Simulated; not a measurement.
# Ni: single-point calculation (part 1 of 2)

System: Ni (2 atoms in the cell).
Method: DFT, HSE06, PAW, plane waves, scalar-relativistic, spin-polarised (unnamed code).

The structure derives from an entry of the Crystallography Open Database. It belongs to a series of runs on one base structure; here: parallel moments, plain SCF. Figures and captions count atoms from 1; the log counts them from 0 in places.

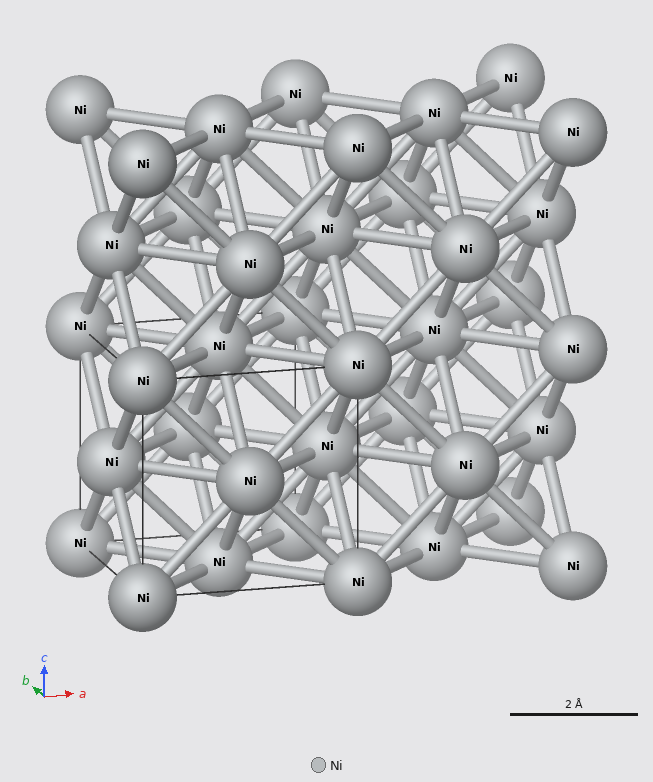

The input geometry (ball-and-stick view of the cell 2 times as large as that of the calculation, set on its symmetry axes, repeated 2 × 1 × 2, seen slightly off an axis). An atom can appear more than once, as a periodic image.

### Results in brief

- outcome: converged
- space group (tolerance 0.01 Å): Fm-3m (225)
- electrons treated: 36
- free energy: −11675.4080 eV
- Fermi energy: 17.917 eV
- net moment of the cell: 1.80 μB
- integrated absolute moment: 2.38 μB
- pressure: 1.48 GPa
- largest force (length of the vector): under 0.001 eV/Å
- hardware: 4 threads of Arm Neoverse V2, 24 GiB of memory available, shared host
- wall time: 55 s (CPU time 3.3 min)
- peak memory: 1 GiB

Warnings of the run: no lower state was ruled out; the exchange loop's threshold is looser than advised for the stress; the SCF threshold is looser than advised for the printed stress; the k-point mesh lowers the symmetry that the run can use.

### The input
```yaml
crystal:
  lattice:
    - [-1.76598, -1.76598, -3.53196]
    - [1.76598, -1.76598, 0.0]
    - [-1.76598, -1.76598, 0.0]
  atoms:
    - { symbol: Ni, position: [0.0, 0.0, 0.0], spin: 2.0 }
    - { symbol: Ni, position: [0.5, 0.5, 0.0], spin: 2.0 }
magnetization:
  spin_polarized: true
hamiltonian:
  xc: hse06
  pseudopotentials: { kind: paw }
basis:
  ecutwfc: 420
kpoints:
  mp_grid: { grid: [4, 6, 7] }
scf:
  occupations: { method: fermi_dirac, width: 0.1 }
  lower_state_search: "off"
output:
  forces: true
  stress: true
  write_density: true
  write_potential: true
  elf: true
  volumetric_format: npy
```

Run as:
```bash
dft run input.yaml --threads 4 --pin off --max-ram 10240MiB --backend cpu --events-out ev --progress --plain --runs-dir out
```

### The program's output
```
Warning: crystal.symmetry: narrowed to the stabiliser of the k-point mesh — unitary ops 32 → 8; excluded 24 operations that carry a point of the 4×6×7 mesh (shift [0, 0, 0]) off the mesh (the run samples exactly the mesh kpoints.mp_grid names, as under crystal.symmetry.detect: false, and its converged state has the mesh's symmetry, not the crystal's; ε∞, the Born charges and the force constants of a linear response (`dielectric:` by the response, `phonons.method: dfpt`) are averaged over those of the crystal's operations that the state keeps within a tolerance, where `mesh_tensors`, `unaveraged_element` or `gamma_mean_max_change_ev_ang2` stands beside them; a row that `dielectric.field_direction` solves alone is averaged likewise, with nothing beside; a Γ-centred mesh of equal divisions is mapped onto itself by every operation and keeps the whole group, as does a half-shifted one under kpoints.further_shifts: images)
Warning: output.stress: scf.convergence.dr2_threshold = 1e-7 eV (the SCF's general default) is looser than the 2e-10 eV advised for a printed stress (1e-10 eV for each atom of the cell: 2). What an SCF threshold leaves in a stress goes as its square root, and in the free energy as the threshold itself, and one threshold admits the most on a small cell: of the crystals measured, under no hybrid functional and no lock of the moments, on runs that ended without the residual-converged pass, on stresses that held no estimate of that error, the worst erred by over 100 MPa in a component at 1e-7 eV an atom and by under 5 at 1e-10. Set scf.convergence.dr2_threshold to 2e-10 eV or tighter. The threshold is an SCF's pass mark: one that does not reach it within its budget of iterations ends unconverged, or closes short of it on a stop that the run arms, and scf.convergence.dr2_threshold's page says what that costs each kind of run
Warning: output.stress: scf.exx.energy_threshold = 1e-6 eV is looser than the 2e-8 eV advised for a stress under a hybrid functional (1e-8 eV for each atom of the cell: 2). Every SCF of the exchange loop can meet its threshold on dr2 while the loop round them stops early: no threshold on dr2 bounds what that leaves in the stress. Set scf.exx.energy_threshold to 2e-8 eV or tighter. The threshold is the loop's pass mark: a loop that does not reach it within its budget of cycles ends unconverged, and scf.exx.energy_threshold's page has the law
Engine: dft, aarch64-unknown-linux-gnu
Pseudopotentials: kind: paw
Pseudopotential: Ni, paw, valence charge 18, recommended cutoff 420 eV (normal), Ni.paw
Functional definition: HSE06
  parameter a = 0.25
  parameter omega = 0.11/bohr
  exchange = pbe_x - a*pbe_x_sr(omega) + a*exact_x_sr(omega)
  correlation = pbe_c
Crystal: 2 atoms, lattice volume = 22.030 Å³
Basis set: ecut = 420 eV, 403 PW (Γ), exchange–correlation on 60×36×36 points (8 copies of the dense FFT grid, shifted against one another)
Bands: 24, of which v1, the nominal top of the filled ones, is band 18 counted from 1 (17 counted from 0)
Symmetry: 8 space group operations
k-points: 60 of 168
Non-local potential: Ni, projectors of the file, l = 0: 3, l = 1: 2, l = 2: 3, l = 3: 1
PAW form: soft (Blöchl's): semilocal exchange-correlation on the pseudo side does not see the compensation charge
PAW frozen core: Ni, regenerated for the run's functional, and the local potential with it (the file was generated under x = pbe(κ = 0.804, μ = 0.2195149727645171), c = pbe(β = 0.06672455060314922))
PAW one-centre angular grid: Ni, 590 points (default); XC on 96 Gauss nodes
Initial density: superposition of atomic densities (chi_scale 0.1, normalization cell)
Starting moments: Σ|m| = 4 μB on 2 of 2 sites
Initial wavefunctions: pseudopotential atomic-orbital guess
Functional: x = pbe(κ = 0.804, μ = 0.2195149727645171), c = pbe(β = 0.06672455060314922), warm-up for x = pbe(κ = 0.804, μ = 0.2195149727645171) + 0.25 (exact − pbe) at short range (hse, ω = 0.20786987370883472 Å⁻¹), c = pbe(β = 0.06672455060314922); [...]
iter 1 solved again at ethr=4.76e-5 eV; its pass at ethr=1.00e-1 eV (dr2=1.71e-2 eV) is discarded
SCF iter   1: F=—  HF=-11678.942082 eV  |F-HF|=—  |Δ(HF+E_count)|=         —  Δρ=1.27e-1 (↑1.16e-1 ↓1.27e-1)  dr2=2.04e-2  dr2_m=2.96e0  M=1.858 μB ∫|m|=2.085 μB  β_m=0.30  ethr=4.76e-5  ⟨swp⟩=6.3  Hψ=19653  notcnv=1
Mixer restart at iter 1: flushing history
preconditioner: auto → none  [metal: Δε(μ)=0.002 eV  Ē_g=11.505 eV  σ=0.100 eV  W_gap=0.00  n_scr=6 (ndim 8)  ℏωp=35.4 eV  f_vac=0.000  D(μ)=2.98/eV (n_scr^D=36)  sad-step TF]
spin-set hold released at iteration 1 (the charge has settled, or the pull on large starting moments outlasts its swing): the magnetisation degrees of freedom join the quasi-Newton model from the next iteration; the mixer history was flushed
SCF iter   2: F=—  HF=-11679.168631 eV  |F-HF|=—  |Δ(HF+E_count)|=   2.27e-1  Δρ=1.01e-1 (↑8.78e-2 ↓1.01e-1)  dr2=2.25e-2  dr2_m=1.78e0  M=1.743 μB ∫|m|=1.979 μB  β_m=0.62  ethr=4.76e-5  ⟨swp⟩=2.7  Hψ=5857  notcnv=0
SCF iter   3: F=—  HF=-11679.517168 eV  |F-HF|=—  |Δ(HF+E_count)|=   3.49e-1  Δρ=2.36e-2 (↑2.36e-2 ↓8.68e-3)  dr2=1.17e-1  dr2_m=1.17e-2  M=1.353 μB ∫|m|=1.587 μB  β_m=0.49  ethr=4.76e-5  ⟨swp⟩=3.5  Hψ=8599  notcnv=0
SCF iter   4: F=—  HF=-11679.493931 eV  |F-HF|=—  |Δ(HF+E_count)|=   2.32e-2  Δρ=9.06e-3 (↑3.91e-3 ↓9.06e-3)  dr2=8.03e-3  dr2_m=6.48e-3  M=1.297 μB ∫|m|=1.527 μB  β_m=0.54  ethr=4.76e-5  ⟨swp⟩=4.0  Hψ=8606  notcnv=0
iter 5 solved again at ethr=1.29e-6 eV; its pass at ethr=2.23e-5 eV (dr2=4.65e-4 eV) is discarded
SCF iter   5: F=—  HF=-11679.494297 eV  |F-HF|=—  |Δ(HF+E_count)|=   3.66e-4  Δρ=3.29e-3 (↑3.29e-3 ↓2.29e-3)  dr2=4.80e-4  dr2_m=1.34e-3  M=1.290 μB ∫|m|=1.499 μB  β_m=0.75  ethr=1.29e-6  ⟨swp⟩=2.9  Hψ=11072  notcnv=0
SCF iter   6: F=—  HF=-11679.495937 eV  |F-HF|=—  |Δ(HF+E_count)|=   1.64e-3  Δρ=1.80e-3 (↑1.80e-3 ↓7.32e-4)  dr2=4.43e-4  dr2_m=1.47e-4  M=1.287 μB ∫|m|=1.476 μB  β_m=0.79  ethr=1.29e-6  ⟨swp⟩=3.0  Hψ=6443  notcnv=0
SCF iter   7: F=—  HF=-11679.496045 eV  |F-HF|=—  |Δ(HF+E_count)|=   1.07e-4  Δρ=3.66e-4 (↑3.66e-4 ↓1.87e-4)  dr2=2.37e-5  dr2_m=5.60e-6  M=1.283 μB ∫|m|=1.463 μB  β_m=0.80  ethr=1.23e-6  ⟨swp⟩=2.5  Hψ=5748  notcnv=0
SCF iter   8: F=—  HF=-11679.496047 eV  |F-HF|=—  |Δ(HF+E_count)|=   2.51e-6  Δρ=1.24e-4 (↑3.28e-5 ↓1.24e-4)  dr2=9.32e-7  dr2_m=1.16e-6  M=1.282 μB ∫|m|=1.460 μB  β_m=0.90  ethr=6.58e-8  ⟨swp⟩=3.4  Hψ=6194  notcnv=0
SCF iter   9: F=—  HF=-11679.496048 eV  |F-HF|=—  |Δ(HF+E_count)|=   1.24e-6  Δρ=4.35e-5 (↑1.32e-5 ↓4.35e-5)  dr2=1.75e-7  dr2_m=7.20e-8  M=1.282 μB ∫|m|=1.459 μB  β_m=0.83  ethr=2.59e-9  ⟨swp⟩=3.5  Hψ=7352  notcnv=0
SCF iter  10: F=—  HF=-11679.496048 eV  |F-HF|=—  |Δ(HF+E_count)|=   1.60e-8  Δρ=8.18e-6 (↑2.69e-6 ↓8.18e-6)  dr2=2.68e-9  dr2_m=5.23e-9  M=1.282 μB ∫|m|=1.459 μB  β_m=0.91  ethr=4.87e-10  ⟨swp⟩=2.9  Hψ=5758  notcnv=0
SCF iter  11: F=—  HF=-11679.496048 eV  |F-HF|=—  |Δ(HF+E_count)|=   6.47e-9  Δρ=3.53e-6 (↑1.49e-6 ↓3.53e-6)  dr2=1.17e-9  dr2_m=4.80e-10  M=1.282 μB ∫|m|=1.459 μB  β_m=0.84  ethr=7.43e-12  ⟨swp⟩=4.0  Hψ=8808  notcnv=0
SCF iter  12: F=-11679.496048 eV  HF=-11679.496048 eV  |F-HF|=2.18e-11  |Δ(HF+E_count)|=  3.98e-10  Δρ=5.68e-7 (↑2.66e-7 ↓5.68e-7)  dr2=2.38e-11  dr2_m=2.85e-11  M=1.282 μB ∫|m|=1.459 μB  ethr=3.26e-12  ⟨swp⟩=3.0  Hψ=6243  notcnv=0
SCF 1 converged in 12 iterations: F = -11679.496048 eV  dr2 = 2.38e-11
  greatest PAW one-centre occupation: 1.001 electrons in one spin orbital (limit 2), on the Ni atom at site 1 (counted from 0), in its partial waves of l = 1
Initial density: handed on by an earlier stage of this run
Starting moments: Σ|m| = 4 μB on 2 of 2 sites; this step starts from the density that it was given
Initial wavefunctions: those handed on with the density
Functional: x = pbe(κ = 0.804, μ = 0.2195149727645171) + 0.25 (exact − pbe) at short range (hse, ω = 0.20786987370883472 Å⁻¹), c = pbe(β = 0.06672455060314922); HSE06 as pw.x's `hse` composes it (authors' and Libxc's form: `xc: wpbeh`)
Exchange kernel: α = 0.2500, screened, ω = 0.2079 Å⁻¹, Wigner–Seitz truncation, v(0) = 1032.9252 eV·Å³, q-mesh 4×6×7, nearest image of the exchange supercell L = 14.98 Å, pair-density grid 18×12×12, without the augmentation charges, whose exchange is taken in its separable form by FFT convolution over the k-point  [...]
Frozen-core exchange: fock
iter 1 solved again at ethr=1.06e-3 eV; its pass at ethr=1.00e-1 eV (dr2=3.82e-1 eV) is discarded
```
